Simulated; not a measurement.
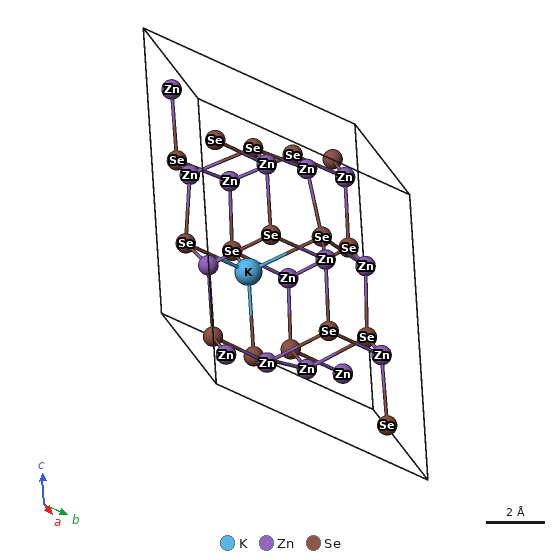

The figure gives a ball-and-stick picture of the atoms, viewed slightly off an axis. The supercell is drawn as a box. The host is ZnSe, in a cell of 32 sites, and the cell is neutral.

Q: What defect is present?

A: Potassium on a zinc site (a substitutional impurity). It is bonded to four Se in a tetrahedral arrangement at about 2.9 Å.

Theory: DFT PBE, scalar-relativistic, plane waves, PAW. Numerical settings: an energy cutoff of 420 eV, k-points on a 2×2×2 grid, Gaussian smearing of 0.02 eV, collinear spins.

Q: Does the defect carry a magnetic moment?

A: Yes, a net moment of 1.0 μB per cell in this solution.

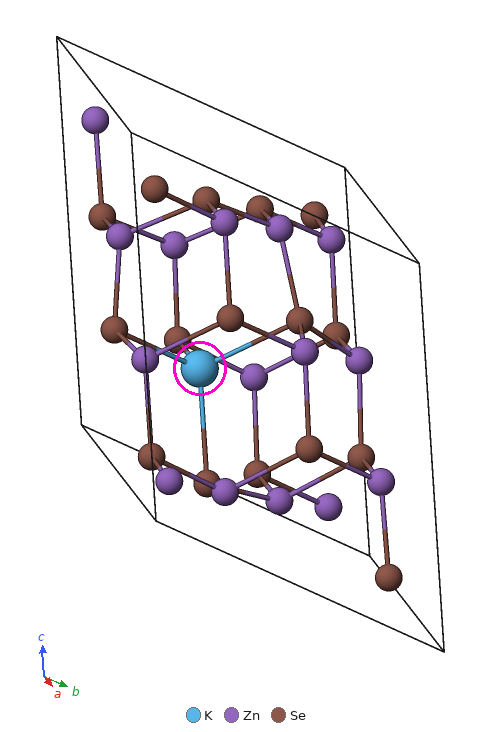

The same cell with a ring at the defect's site.

The atoms were relaxed in the host's cell with DFT PBE, scalar-relativistic, plane waves, PAW.

The PBE relaxation behind this (32 atoms in its input) took 2.8 min (wall time) on 8 threads of Arm Neoverse V1, with a peak memory of 4 GiB. The machine was shared, so the time is rough. The program was a development build.
